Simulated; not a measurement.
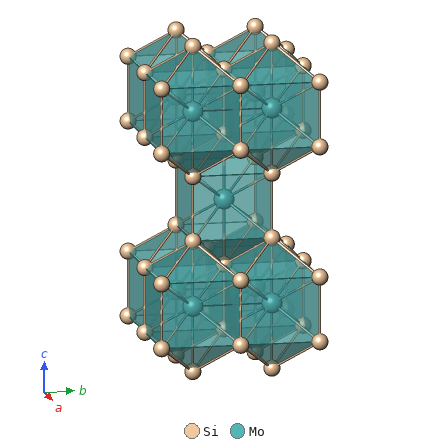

System: Si₂Mo, space group I4/mmm (No. 139). The picture shows the conventional cell.

Input file:
```
crystal:
  lattice:
    - [-1.5552183734, 1.5552183734, 3.8339437703]
    - [1.5552183734, -1.5552183734, 3.8339437703]
    - [1.5552183734, 1.5552183734, -3.8339437703]
  atoms:
    - { symbol: Si, position: [0.3340267703, 0.3340267703, 0.0] }
    - { symbol: Si, position: [0.6659732297, 0.6659732297, 0.0] }
    - { symbol: Mo, position: [0.0, 0.0, 0.0] }
basis:
  ecutwfc: 420
kpoints:
  mp_grid: { grid: [18, 18, 18] }
hamiltonian:
  xc: pbesol
scf:
  occupations: { method: fermi_dirac, width: 0.15 }
output:
  eigenvalues: true
phonons:
  method: dfpt
  eigenvectors: true
```

Run as:
```bash
dft run input.yaml --threads 1 --pin off --max-ram 3072MiB --backend cpu --events-out ev --progress --plain --runs-dir out
```

Computed with an electronic-structure code: harmonic phonon frequencies at the zone centre with atoms at rest in the given cell, without the long-range term of polar modes, the three translations left out, imaginary frequencies are negative; plane waves with PAW datasets, Γ-centred k mesh. Level: PBEsol, no spin polarisation.

wave cutoff 420 eV; k mesh 18×18×18; occupations Fermi–Dirac; smearing width 0.15 eV; pressure 18 GPa; phonon method linear response.

What does the calculation give for the zone-centre optical phonon frequencies (the three acoustic modes are left out)?

No frequency is imaginary, so the structure is stable to these displacements (zone-boundary modes weren't tested here). The highest mode lies at 477.4 cm⁻¹. The optical modes lie at 318.2 (×2), 364.1, 379.2 (×2), 477.4 cm⁻¹.

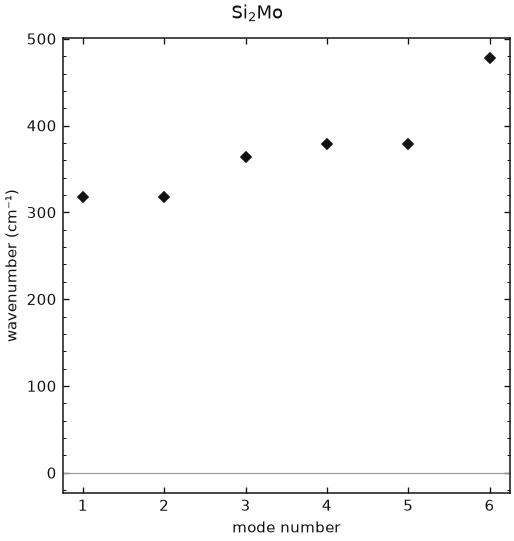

Keep in mind: metal sensitive to the k mesh.

The PBEsol phonon run behind this took 3.2 min of wall time on one thread of Arm Neoverse V2, with a peak memory of 1.7 GiB. The host was shared, and the program was a development build.
